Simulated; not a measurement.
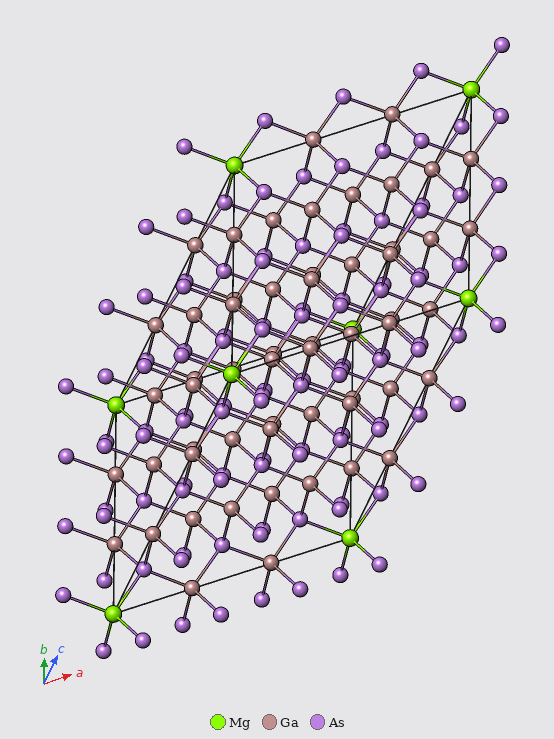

Crystal structure, ball-and-stick style, seen from a general direction. The parallelepiped is the simulation cell. A few atoms beyond the faces are included.

Cell parameters: a = 11.993 Å, b = 11.993 Å, c = 11.993 Å, α = 60.00°, β = 60.00°, γ = 60.00°.

Treated as bonds: As–Ga up to 3.09 Å, As–Mg up to 3.15 Å (cut-off distances).

The composition is MgGa₂₆As₂₇.

Question: What kind of lattice is this?

Answer: Face-centred cubic.

Question: What are the neighbours of Mg?

Answer: Each Mg has four As in a tetrahedral arrangement at about 2.5 Å.

Question: To which atoms is each Ga bonded?

Answer: Each Ga has four As in a tetrahedral arrangement at about 2.4 Å.

Question: What kind of network do the bonds form?

Answer: The bonds build a three-dimensional framework.

The cell started as a structure as deposited in the Crystallography Open Database, repeated into a supercell with a point defect put in. The atoms were relaxed in a fixed cell with DFT, PBE, plane-wave PAW, scalar-relativistic, frozen cores.

The run behind this (54 atoms in its input) took 2 min on 4 threads of Intel Xeon 6975P-C (Granite Rapids), with a peak memory of 5.5 GiB. Command: `dft run input.yaml --threads 4 --pin off --max-ram 8192MiB --backend cpu --events-out ev --progress --plain --runs-dir out`. The host was shared, and the program was a development build.
